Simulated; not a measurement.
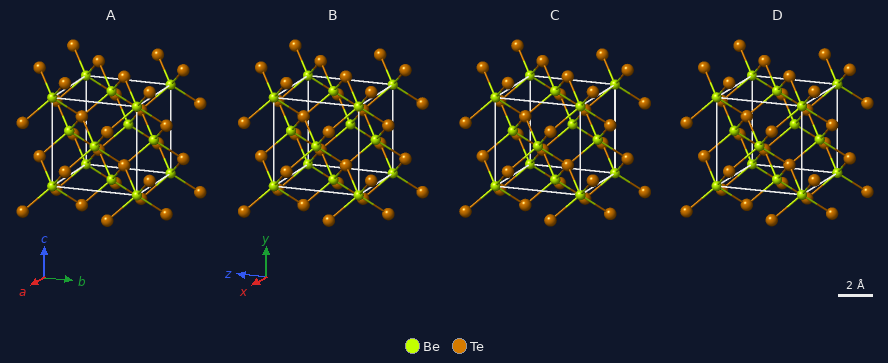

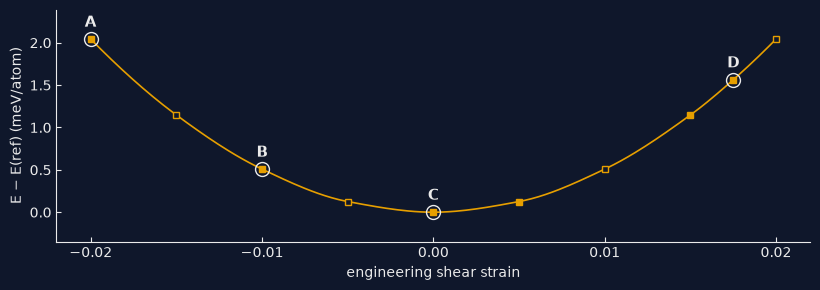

Crystalline BeTe (F-43m): the cell is strained in shear in the xz plane, with the atoms kept at their fractional coordinates. x, y and z are the Cartesian axes of the input. The lettered frames are marked on the plot. Hollow markers are points alike by symmetry, not computed again. A ball-and-stick model of the conventional cell (4 times the calculation's cell), seen slightly off an axis. Lengths and directions refer to the drawn axes.

These are results of an electronic-structure code, DFT r2SCAN, scalar-relativistic, plane waves, PAW, not measurements. Set-up: plane-wave cutoff 500 eV; k-point mesh 8 × 8 × 8; occupations gaussian; smearing width 0.05 eV; no spin polarisation. Energies (free energies at the smearing named) are counted from the cell as listed in its source, which wasn't relaxed.

What does the scan show?

Answer. Of the computed points the lowest is at the strain 0.00, 0.00 meV/atom. At the ends of the scan the energy is 2.04 meV/atom (−0.02) and 2.04 meV/atom (0.02). The unrelaxed reference is under a pressure of 4.2 GPa. The distortion takes the space group from F-43m to Imm2. At the strain −0.02 the cell of the drawing goes γ 90.0° → 88.9°.

The computed points:

```
engineering shear strain  E − E(ref) (meV/atom)
                 −0.0200                   2.04
                 −0.0150                   1.15
                 −0.0100                   0.51
                 −0.0050                   0.13
                  0.0000                   0.00
                  0.0050                   0.13
                  0.0100                   0.51
                  0.0150                   1.15
                  0.0175                   1.56
                  0.0200                   2.04
```

Points that are alike by symmetry were computed once.

Time and hardware: 5 of the runs behind this (r2SCAN single point; inputs of 2 atoms) took 2.4 to 8.2 s of wall time each (median 6.2 s), on one thread (processor not recorded). The program was a development build.
